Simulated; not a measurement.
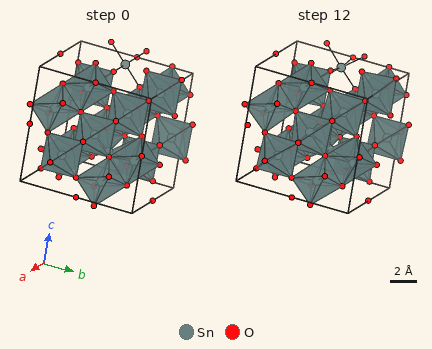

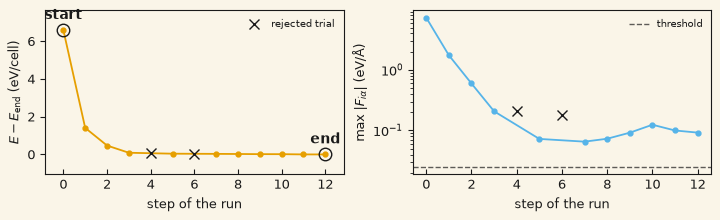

First and last geometry of a relaxation of a defect cell of composition Sn17O32, with the history of the run. The picture is a polyhedral view of the cell of the calculation (origin shifted), seen slightly off an axis.

Case: Sn interstitial, charge +0, atoms relaxed at the host's cell.

All numbers below come from DFT PBE, scalar-relativistic, plane waves, PAW. (plane-wave cutoff 420 eV; k-point mesh 2 × 2 × 2; occupations gaussian; smearing width 0.01 eV; mesh shifted by (0.5, 0.5, 0.5); no spin polarisation; atoms relaxed in a fixed cell; force threshold 0.025 eV/Å; at most 45 steps)

Did the run converge, and what did it change?

The run was cut off at its time limit before the relaxation converged, so the last structure is only a point on the way. The largest moves, 0.47 Å, are those of O atoms. Largest moves by element: O 0.47 Å, Sn 0.45 Å. The cell doesn't change. Some distances before and after: Sn–Sn 2.546 → 3.024 Å, O–Sn 2.993 → 2.571 Å, O–Sn 2.093 → 2.511 Å, O–Sn 1.927 → 2.300 Å. Among the angles between lasting bonds that change: Sn–O–Sn 116.9° → 96.6°, Sn–O–Sn 129.2° → 139.5°, O–Sn–O 180.0° → 171.0°. Over 10 accepted moves (12 points after the start) the energy falls by 6.589 eV per cell of the calculation. Largest force component: 7.3 eV/Å at the start, 0.092 eV/Å at the end. The line search rejected the trial steps at points 4, 6 of the run, counted from 0. The run took 8.3 min on 4 threads of Arm Neoverse V2 (shared host), peak memory 3.1 GiB.
